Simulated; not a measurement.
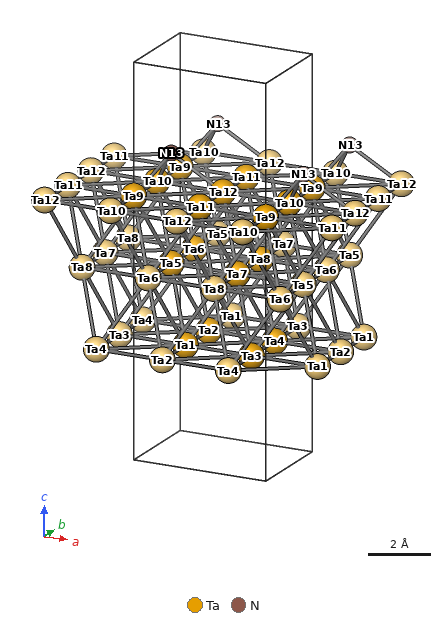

The input geometry (ball-and-stick view of the cell of the calculation, with the vacuum cut short, seen slightly off an axis; neighbours outside the cell are drawn fainter; atoms are numbered from 1 in the order of the input). An atom can appear more than once, as a periodic image.

**Geometry relaxation of Ta12N (part 1 of 2)**

The run: geometry relaxation of Ta12N (slab, 13 atoms in the cell). Method and program: DFT PBE, scalar-relativistic, plane waves, PAW, PAW set soft_1, no spin polarisation.

The structure derives from an entry of the Crystallography Open Database. The input holds or restrains some coordinates. Figures and captions count atoms from 1; the log counts them from 0 in places.

**Output**
```
Engine: dft, aarch64-unknown-linux-gnu
Pseudopotentials: kind: paw
Pseudopotential: Ta, paw, valence charge 13, recommended cutoff 420 eV (normal), [file]
Pseudopotential: N, paw, valence charge 5, recommended cutoff 420 eV (normal), [file]
Functional definition: PBE
  parameter kappa = 0.804
  parameter beta = 0.06672455060314922
  exchange = pbe_x(kappa = kappa, mu = beta*pi^2/3)
  correlation = pbe_c(beta = beta)
Crystal: 13 atoms, lattice volume = 627.308 Å³
Basis set: ecut = 420 eV, 12187 PW (Γ), exchange–correlation on 80×80×288 points (8 copies of the dense FFT grid, shifted against one another)
Bands: 97, of which v1, the nominal top of the filled ones, is band 81 counted from 1 (80 counted from 0)
Symmetry: 6 space group operations
Space group: P3m1 (ITA 156), of the structure as read, at distance tolerance 8.6e-5 Å
k-points: 7 of 36 (time reversal used)
Non-local potential: Ta, projectors of the file, l = 0: 3, l = 1: 2, l = 2: 2, l = 3: 1
Non-local potential: N, projectors of the file, l = 0: 2, l = 1: 2, l = 2: 1
PAW form: soft (Blöchl's): semilocal exchange-correlation on the pseudo side does not see the compensation charge
PAW one-centre angular grid: Ta, 590 points (default); XC on 64 Gauss nodes
PAW one-centre angular grid: N, 110 points (default); XC on 64 Gauss nodes
Initial density: superposition of atomic densities (neutral atoms: chi_scale 0, normalization atom)
Initial wavefunctions: pseudopotential atomic-orbital guess
Functional: x = pbe(κ = 0.804, μ = 0.2195149727645171), c = pbe(β = 0.06672455060314922)
SCF iter   1: F=—  HF=-119581.444473 eV  |F-HF|=—  |Δ(HF+E_count)|=         —  Δρ=4.89e-2  dr2=7.79e1  ethr=3.10e-3  p=0.000 e·Å  D=3.57e-7 V/Å  ΔV_dip=-0.00 eV  dr2_dipole=7.76e0  V_vac-E_F(+/−)=7.01/7.01 eV  ⟨swp⟩=9.1  Hψ=3313  notcnv=0
efield: sawtooth ramp at fractional position 0.8249 (placed from the atoms, in the widest stretch of the axis that holds none; the zero of the levels goes with the place), width 0.0400; the density the first Hamiltonian is built on has a dipole p = 0.000 e·Å; the dipole correction subtracts the counter field D = 3.57e-7 V/Å, which shifts the + side's vacuum level by -0.00 eV against the − side's; the planar-averaged density in the ramp window peaks in size at 4.8e-6 e/Å³
preconditioner: auto → LDOS  [metal: Δε(μ)=0.061 eV  Ē_g=4.276 eV  σ=0.100 eV  W_gap=0.33  n_scr=98 (ndim 8)  ℏωp=12.0 eV  f_vac=0.534  D(μ)=11.69/eV (n_scr^D=64)  β→1.0]
SCF iter   2: F=—  HF=-119579.875648 eV  |F-HF|=—  |Δ(HF+E_count)|=    1.57e0  Δρ=5.68e-2  dr2=8.17e1  ethr=3.10e-3  p=-0.241 e·Å  D=-6.95e-2 V/Å  ΔV_dip=1.41 eV  dr2_dipole=1.61e1  V_vac-E_F(+/−)=4.04/2.63 eV  ⟨swp⟩=5.0  Hψ=1799  notcnv=0  defer=32
SCF iter   3: F=—  HF=-119573.109245 eV  |F-HF|=—  |Δ(HF+E_count)|=    6.77e0  Δρ=7.62e-3  dr2=7.25e-1  ethr=3.10e-3  p=-0.050 e·Å  D=-1.44e-2 V/Å  ΔV_dip=0.29 eV  dr2_dipole=9.51e-2  V_vac-E_F(+/−)=5.35/5.05 eV  ⟨swp⟩=3.7  Hψ=1582  notcnv=0  defer=40
SCF iter   4: F=—  HF=-119573.117899 eV  |F-HF|=—  |Δ(HF+E_count)|=   8.65e-3  Δρ=2.62e-3  dr2=8.52e-2  ethr=4.50e-4  p=-0.045 e·Å  D=-1.31e-2 V/Å  ΔV_dip=0.27 eV  dr2_dipole=1.12e-2  V_vac-E_F(+/−)=5.08/4.81 eV  ⟨swp⟩=2.0  Hψ=982  notcnv=0  defer=40
SCF iter   5: F=—  HF=-119573.120925 eV  |F-HF|=—  |Δ(HF+E_count)|=   3.03e-3  Δρ=9.84e-4  dr2=1.23e-2  ethr=5.29e-5  p=-0.054 e·Å  D=-1.54e-2 V/Å  ΔV_dip=0.31 eV  dr2_dipole=7.57e-4  V_vac-E_F(+/−)=5.01/4.70 eV  ⟨swp⟩=2.0  Hψ=877  notcnv=0  defer=40
SCF iter   6: F=—  HF=-119573.121746 eV  |F-HF|=—  |Δ(HF+E_count)|=   8.21e-4  Δρ=4.03e-4  dr2=1.61e-3  ethr=7.61e-6  p=-0.052 e·Å  D=-1.51e-2 V/Å  ΔV_dip=0.31 eV  dr2_dipole=3.68e-4  V_vac-E_F(+/−)=4.98/4.67 eV  ⟨swp⟩=3.1  Hψ=1328  notcnv=0  defer=40
SCF iter   7: F=—  HF=-119573.121864 eV  |F-HF|=—  |Δ(HF+E_count)|=   1.18e-4  Δρ=1.72e-4  dr2=2.27e-4  ethr=9.99e-7  p=-0.056 e·Å  D=-1.62e-2 V/Å  ΔV_dip=0.33 eV  dr2_dipole=1.43e-5  V_vac-E_F(+/−)=4.98/4.65 eV  ⟨swp⟩=2.0  Hψ=903  notcnv=0  defer=40
SCF iter   8: F=—  HF=-119573.121885 eV  |F-HF|=—  |Δ(HF+E_count)|=   2.10e-5  Δρ=6.61e-5  dr2=5.70e-5  ethr=1.41e-7  p=-0.058 e·Å  D=-1.66e-2 V/Å  ΔV_dip=0.34 eV  dr2_dipole=1.17e-6  V_vac-E_F(+/−)=4.98/4.64 eV  ⟨swp⟩=2.0  Hψ=877  notcnv=0  defer=40
SCF iter   9: F=-119573.121885 eV  HF=-119573.121890 eV  |F-HF|=5.00e-6  |Δ(HF+E_count)|=   4.81e-6  Δρ=2.77e-5  dr2=9.45e-6  ethr=9.70e-9  p=-0.059 e·Å  D=-1.70e-2 V/Å  ΔV_dip=0.35 eV  dr2_dipole=5.57e-8  V_vac-E_F(+/−)=4.98/4.63 eV  ⟨swp⟩=17.6  Hψ=3557  notcnv=0
SCF 1 converged in 9 iterations: F = -119573.121885 eV  dr2 = 9.45e-6
  greatest PAW one-centre occupation: 0.999 electrons in one spin orbital (limit 2), on the Ta atom at site 7 (counted from 0), in its partial waves of l = 0
relax step   1: F+E_penalty+E_count = -119573.12188471 eV  Δ(F+E_penalty+E_count) = +0.000e0 eV  max|allowed force component| = 2.402e0 eV/Å  Δτ_max = 0.0000 Å  (9 SCF iters, dr2 threshold 1.56e-5 eV, accepted)
Initial density: handed on by an earlier stage of this run
Initial wavefunctions: those handed on with the density
iter 1 solved again at ethr=1.00e-4 eV; its pass at ethr=3.10e-3 eV (dr2=1.61e-1 eV) is discarded
SCF iter   1: F=—  HF=-119573.380509 eV  |F-HF|=—  |Δ(HF+E_count)|=         —  Δρ=4.19e-3  dr2=1.85e-1  ethr=1.00e-4  p=-0.059 e·Å  D=-1.70e-2 V/Å  ΔV_dip=0.35 eV  dr2_dipole=1.14e-2  V_vac-E_F(+/−)=4.99/4.64 eV  ⟨swp⟩=2.0  Hψ=2192  notcnv=0  defer=38
efield: sawtooth ramp at fractional position 0.8249 (handed on by an earlier solve), width 0.0400; the density the first Hamiltonian is built on has a dipole p = -0.059 e·Å; the dipole correction subtracts the counter field D = -1.70e-2 V/Å, which shifts the + side's vacuum level by +0.35 eV against the − side's; the planar-averaged density in the ramp window peaks in size at 6.6e-6 e/Å³
preconditioner: auto → LDOS  [metal: Δε(μ)=0.011 eV  Ē_g=3.799 eV  σ=0.100 eV  W_gap=0.06  n_scr=98 (ndim 8)  ℏωp=12.0 eV  f_vac=0.546  D(μ)=17.48/eV (n_scr^D=122)  β→1.0]
SCF iter   2: F=—  HF=-119573.352129 eV  |F-HF|=—  |Δ(HF+E_count)|=   2.84e-2  Δρ=2.87e-3  dr2=6.84e-2  ethr=1.00e-4  p=-0.012 e·Å  D=-3.39e-3 V/Å  ΔV_dip=0.07 eV  dr2_dipole=1.27e-3  V_vac-E_F(+/−)=4.70/4.63 eV  ⟨swp⟩=3.0  Hψ=1023  notcnv=0  defer=38
SCF iter   3: F=—  HF=-119573.336048 eV  |F-HF|=—  |Δ(HF+E_count)|=   1.61e-2  Δρ=5.78e-4  dr2=3.36e-3  ethr=4.25e-5  p=-0.030 e·Å  D=-8.64e-3 V/Å  ΔV_dip=0.18 eV  dr2_dipole=1.30e-7  V_vac-E_F(+/−)=4.80/4.63 eV  ⟨swp⟩=2.3  Hψ=999  notcnv=0  defer=38
SCF iter   4: F=—  HF=-119573.335491 eV  |F-HF|=—  |Δ(HF+E_count)|=   5.58e-4  Δρ=1.62e-4  dr2=2.38e-4  ethr=2.08e-6  p=-0.029 e·Å  D=-8.37e-3 V/Å  ΔV_dip=0.17 eV  dr2_dipole=7.15e-6  V_vac-E_F(+/−)=4.80/4.63 eV  ⟨swp⟩=3.0  Hψ=1273  notcnv=0  defer=38
SCF iter   5: F=-119573.335494 eV  HF=-119573.335500 eV  |F-HF|=6.25e-6  |Δ(HF+E_count)|=   9.69e-6  Δρ=4.33e-5  dr2=2.18e-5  ethr=6.21e-8  p=-0.029 e·Å  D=-8.40e-3 V/Å  ΔV_dip=0.17 eV  dr2_dipole=3.46e-6  V_vac-E_F(+/−)=4.80/4.63 eV  ⟨swp⟩=13.7  Hψ=3200  notcnv=0
SCF 2 converged in 5 iterations: F = -119573.335494 eV  dr2 = 2.18e-5
relax step   2: F+E_penalty+E_count = -119573.33549406 eV  Δ(F+E_penalty+E_count) = -2.136e-1 eV  max|allowed force component| = 3.133e-1 eV/Å  Δτ_max = 0.1541 Å  (5 SCF iters, dr2 threshold 1.00e-4 eV, accepted)
SCF iter   1: F=—  HF=-119573.339318 eV  |F-HF|=—  |Δ(HF+E_count)|=         —  Δρ=5.99e-4  dr2=3.29e-3  ethr=2.17e-5  p=-0.029 e·Å  D=-8.40e-3 V/Å  ΔV_dip=0.17 eV  dr2_dipole=1.37e-4  V_vac-E_F(+/−)=4.80/4.63 eV  ⟨swp⟩=2.1  Hψ=1120  notcnv=0  defer=15
efield: sawtooth ramp at fractional position 0.8249 (handed on by an earlier solve), width 0.0400; the density the first Hamiltonian is built on has a dipole p = -0.029 e·Å; the dipole correction subtracts the counter field D = -8.40e-3 V/Å, which shifts the + side's vacuum level by +0.17 eV against the − side's; the planar-averaged density in the ramp window peaks in size at 6.7e-6 e/Å³
preconditioner: auto → LDOS  [metal: Δε(μ)=0.011 eV  Ē_g=3.795 eV  σ=0.100 eV  W_gap=0.06  n_scr=98 (ndim 8)  ℏωp=12.0 eV  f_vac=0.546  D(μ)=17.49/eV (n_scr^D=122)  β→1.0]
SCF iter   2: F=—  HF=-119573.339181 eV  |F-HF|=—  |Δ(HF+E_count)|=   1.37e-4  Δρ=3.71e-4  dr2=1.05e-3  ethr=2.04e-6  p=-0.024 e·Å  D=-6.82e-3 V/Å  ΔV_dip=0.14 eV  dr2_dipole=6.13e-5  V_vac-E_F(+/−)=4.76/4.63 eV  ⟨swp⟩=3.0  Hψ=1135  notcnv=0  defer=17
SCF iter   3: F=—  HF=-119573.338897 eV  |F-HF|=—  |Δ(HF+E_count)|=   2.85e-4  Δρ=5.39e-5  dr2=3.23e-5  ethr=6.52e-7  p=-0.026 e·Å  D=-7.53e-3 V/Å  ΔV_dip=0.15 eV  dr2_dipole=4.29e-7  V_vac-E_F(+/−)=4.78/4.63 eV  ⟨swp⟩=2.9  Hψ=956  notcnv=0  defer=17
SCF iter   4: F=—  HF=-119573.338896 eV  |F-HF|=—  |Δ(HF+E_count)|=   9.86e-7  Δρ=2.01e-5  dr2=6.85e-6  ethr=3.81e-9  p=-0.026 e·Å  D=-7.47e-3 V/Å  ΔV_dip=0.15 eV  dr2_dipole=6.75e-7  V_vac-E_F(+/−)=4.78/4.63 eV  ⟨swp⟩=13.7  Hψ=3509  notcnv=0
SCF iter   5: F=-119573.338896 eV  HF=-119573.338896 eV  |F-HF|=8.16e-8  |Δ(HF+E_count)|=   8.41e-7  Δρ=6.46e-6  dr2=5.85e-7  ethr=3.81e-9  p=-0.026 e·Å  D=-7.49e-3 V/Å  ΔV_dip=0.15 eV  dr2_dipole=1.18e-7  V_vac-E_F(+/−)=4.78/4.63 eV  ⟨swp⟩=5.3  Hψ=2212  notcnv=0
SCF 3 converged in 5 iterations: F = -119573.338896 eV  dr2 = 5.85e-7
relax step   3: F+E_penalty+E_count = -119573.33889631 eV  Δ(F+E_penalty+E_count) = -3.402e-3 eV  max|allowed force component| = 6.118e-3 eV/Å  Δτ_max = 0.0211 Å  (5 SCF iters, dr2 threshold 6.14e-6 eV, accepted)
iter 1 solved again at ethr=3.61e-10 eV; its pass at ethr=3.10e-3 eV (dr2=5.81e-7 eV) is discarded
SCF iter   1: F=—  HF=-119573.338894 eV  |F-HF|=—  |Δ(HF+E_count)|=         —  Δρ=6.47e-6  dr2=5.79e-7  ethr=3.61e-10  p=-0.026 e·Å  D=-7.49e-3 V/Å  ΔV_dip=0.15 eV  dr2_dipole=1.17e-7  V_vac-E_F(+/−)=4.78/4.63 eV  ⟨swp⟩=1.0  Hψ=1624  notcnv=0
efield: sawtooth ramp at fractional position 0.8249 (handed on by an earlier solve), width 0.0400; the density the first Hamiltonian is built on has a dipole p = -0.026 e·Å; the dipole correction subtracts the counter field D = -7.49e-3 V/Å, which shifts the + side's vacuum level by +0.15 eV against the − side's; the planar-averaged density in the ramp window peaks in size at 6.7e-6 e/Å³
preconditioner: auto → LDOS  [metal: Δε(μ)=0.011 eV  Ē_g=3.794 eV  σ=0.100 eV  W_gap=0.06  n_scr=98 (ndim 8)  ℏωp=12.0 eV  f_vac=0.546  D(μ)=17.52/eV (n_scr^D=122)  β→1.0]
SCF iter   2: F=—  HF=-119573.338897 eV  |F-HF|=—  |Δ(HF+E_count)|=   2.91e-6  Δρ=3.50e-6  dr2=1.66e-7  ethr=3.59e-10  p=-0.026 e·Å  D=-7.51e-3 V/Å  ΔV_dip=0.15 eV  dr2_dipole=1.29e-8  V_vac-E_F(+/−)=4.78/4.63 eV  ⟨swp⟩=2.0  Hψ=1125  notcnv=0
SCF iter   3: F=-119573.338897 eV  HF=-119573.338897 eV  |F-HF|=2.71e-9  |Δ(HF+E_count)|=   2.96e-8  Δρ=1.46e-6  dr2=3.32e-8  ethr=6.21e-11  p=-0.026 e·Å  D=-7.51e-3 V/Å  ΔV_dip=0.15 eV  dr2_dipole=3.42e-9  V_vac-E_F(+/−)=4.78/4.63 eV  ⟨swp⟩=5.3  Hψ=2531  notcnv=0
SCF 4 converged in 3 iterations: F = -119573.338897 eV  dr2 = 3.32e-8
  greatest PAW one-centre occupation: 0.999 electrons in one spin orbital (limit 2), on the Ta atom at site 6 (counted from 0), in its partial waves of l = 0
relax step   4: F+E_penalty+E_count = -119573.33889673 eV  Δ(F+E_penalty+E_count) = -4.175e-7 eV  max|allowed force component| = 6.271e-3 eV/Å  Δτ_max = 0.0000 Å  (3 SCF iters, accepted)
```

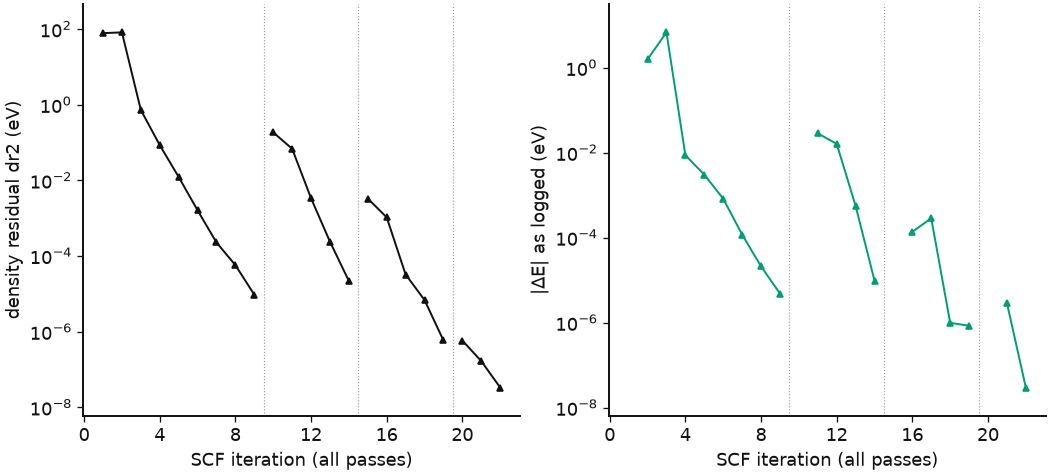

Convergence of the self-consistent field: density residual dr2 and size of the energy change against the SCF iteration. The dotted lines part the SCF passes of the relaxation: geometry steps, rejected trials and re-solves on a re-selected basis. The passes take 9, 5, 5 and 3 iterations.

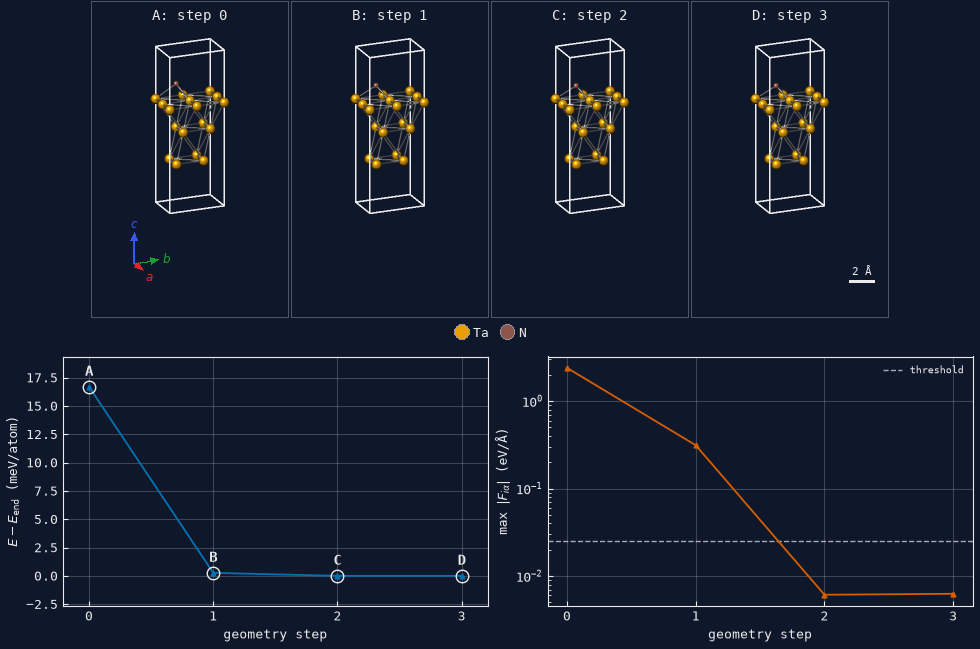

Frames of the restrained relaxation (ball-and-stick view of the cell of the calculation, with the vacuum cut short, seen slightly off an axis) above the curves, on which the letters mark them (the first geometry is step 0 here and step 1 in the log).

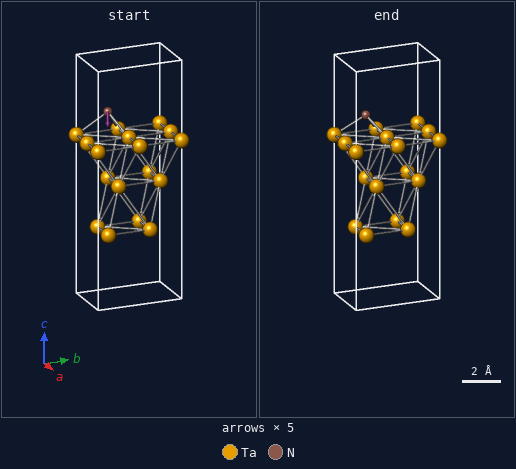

Before (left) and after (right) the restrained relaxation, at one scale (ball-and-stick view of the cell of the calculation, with the vacuum cut short, seen slightly off an axis). The pink arrows give the displacements, magnified 5 times. The atom that moves furthest is N13 (0.18 Å). Ta stays in place. The lattice vectors keep their values. Among the contacts that change: Ta10–N13 2.101 → 2.006 Å. Among the angles that change: Ta9–N13–Ta10 90.6° → 96.2°. Over 3 geometry steps the energy falls by 16.7 meV per atom. Largest force component left free by the constraints: 2.4 eV/Å at the start, 0.0063 eV/Å at the end. (Atoms are counted from 1 in the order of the input.)

```
SCF converged after 3 iterations
Free energy (F): -119573.338897 eV
Harris-Foulkes:  -119573.338897 eV  (|F-HF|=2.71e-9)
Internal energy: -119573.251308 eV  (E = F + TS)
E sigma→0 (E₀):  -119573.295102 eV
Entropy (-TS):   -0.087589 eV (-6.738 meV/atom)
Fermi energy:    3.749850 eV
Dipole field:    D = -0.007553 V/Å  (p = -0.026185 e·Å, saw-weighted, corrected)
Work function:   Φ+ = 4.7782 eV   Φ− = 4.6248 eV
Levels:          The Fermi level and band energies are counted from a zero that moves with the ramp; work functions are not
--- Per-component energies (eV) ---
  E_band       = -3659.101140
  E_kinetic    = 4817.189452
  E_local      = -114805.813797  (includes V_loc(G=0)·N_el)
  E_nonlocal   = -96.155898
  E_hartree    = 55267.975328
  E_xc         = -3896.774235
  E_vxc        = -2855.073423  (∫ρ·V_xc dr)
  E_paw        = -99781.672764  (= ΣΔE_a)
  E_vpaw       = -1254.625064  (= ΣTr[D̂ρ^β])
  E_aug_tail   = 0.001983  (compensation charges beyond the density's cutoff)
  E_efield     = 0.000099  (sawtooth field / dipole correction)
  E_vefield    = -0.600072  (∫n·V_field dr)
  E_ewald      = 38921.998525
  E_smearing   = -0.087589  (= −TS)
  E_closure    = 0.000000  (closes the sum)
  Σ components = -119573.338897   (vs F -119573.338897, Δ=0.00e0)
```

Time and hardware: a run of the PBE relaxation behind this (13 atoms in its input) took 37 s on 4 threads of Intel Xeon Platinum 8259CL (Skylake/Cascade Lake), with a peak memory of 1.5 GiB. The command was `dft run input.yaml --threads 4 --pin off --max-ram 12288MiB --backend cpu --events-out ev --progress --plain --runs-dir out`. The host was shared with other jobs. The program was a development build.
